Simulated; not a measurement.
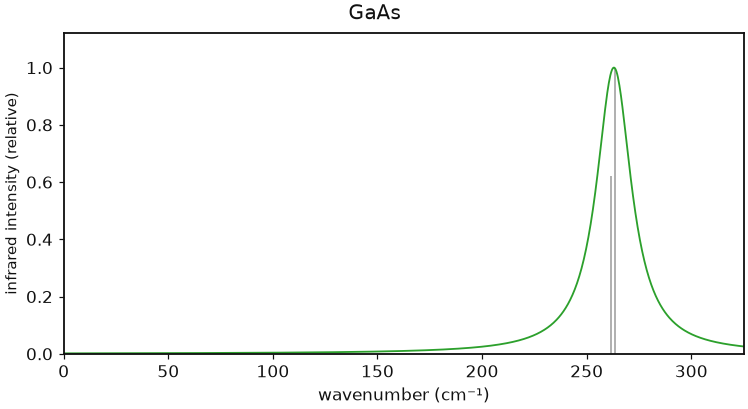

Caption: Infrared spectrum of the zone-centre phonons for GaAs, space group P6_3mc (No. 186). Lines are broadened by Lorentzians of 20 cm⁻¹ full width; the spectrum is scaled to its strongest line. These are zero-field (TO) frequencies; inactive modes don't show.

The strongest infrared line is at 263.7 cm⁻¹, followed by 261.9 (62 % of it).

Method: perturbation theory at the zone centre of a relaxed insulator, optical modes (intensities summed over a level), dielectric tensors and Born charges, a negative frequency is imaginary, spin-unpolarised plane waves. Level: PBEsol.

periodic directions 3; potentials PAW; wave cutoff 420 eV; k mesh 6×6×4.

Starting cell:
```yaml
crystal:
  lattice:
    - [3.98886, 0.00000, 0.00000]
    - [-1.99443, 3.45446, 0.00000]
    - [0.00000, 0.00000, 6.56863]
  atoms:
    - { symbol: Ga, position: [0.33333, 0.66667, 0.99999] }
    - { symbol: Ga, position: [0.66667, 0.33333, 0.49999] }
    - { symbol: As, position: [0.33333, 0.66667, 0.37401] }
    - { symbol: As, position: [0.66667, 0.33333, 0.87401] }
```

Keep in mind: response not fully shown to be converged on the k mesh.

Timing: the PBEsol phonon run behind this took 7.9 min on 2 threads of Arm Neoverse N1, with a peak memory of 2 GiB. Command: `dft run input.yaml --threads 2 --pin off --max-ram 2211MiB --backend cpu --events-out ev --progress --plain --runs-dir out`. The host was shared, so the time is rough. The program was a development build.
